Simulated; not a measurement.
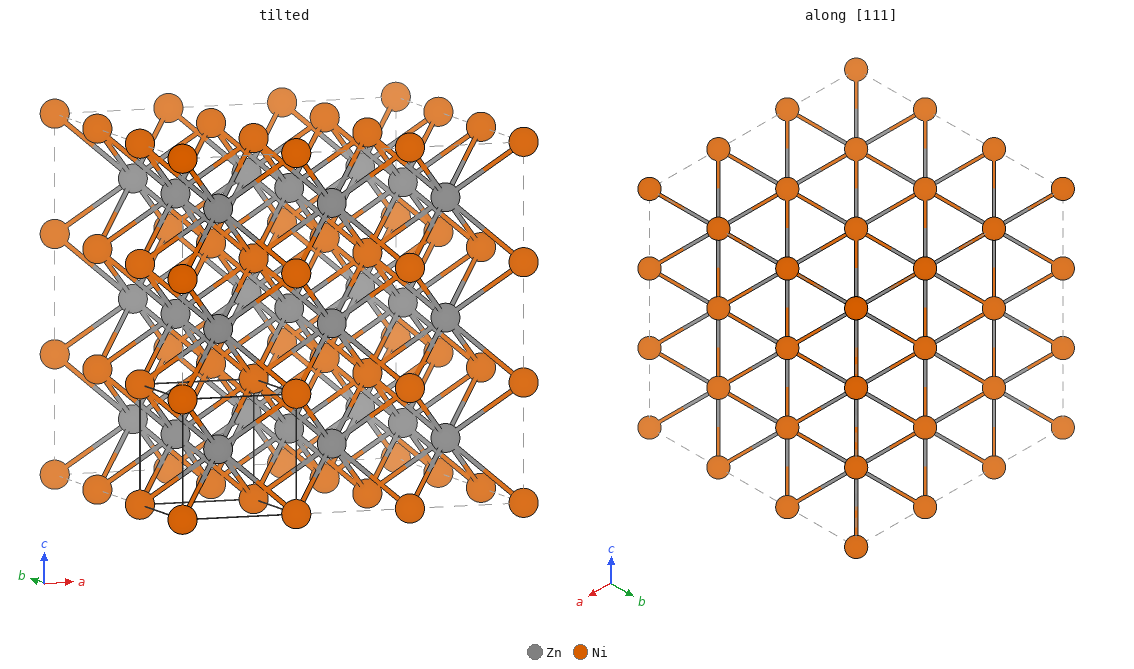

A ball-and-stick picture of a crystal structure, seen slightly off an axis and along [111]. The structure is repeated 3×3×3 times; solid lines mark one conventional unit cell.

The material is ZnNi. The symmetry is that of Pm-3m (No. 221), on a primitive cubic lattice. Its structure type: caesium chloride (CsCl, B2) type. The cell comprises 1 formula unit: 1 Zn, 1 Ni. The Zn atoms are each bonded to eight Ni in a cubic arrangement. About every Ni there are eight Zn in a cubic arrangement. The bonds build a three-dimensional framework.

The cell started as a structure listed in the Materials Project. Earlier steps of the study may have refined or changed the cell and positions. An electronic-structure calculation with the program was run on it.

Time and hardware: the run behind this (2 atoms in its input) needed 3.8 s (wall time) on one thread of AMD EPYC 7R43 (Zen 3), with a peak memory of 0.43 GiB. The host was shared with other jobs. The program was a development build.
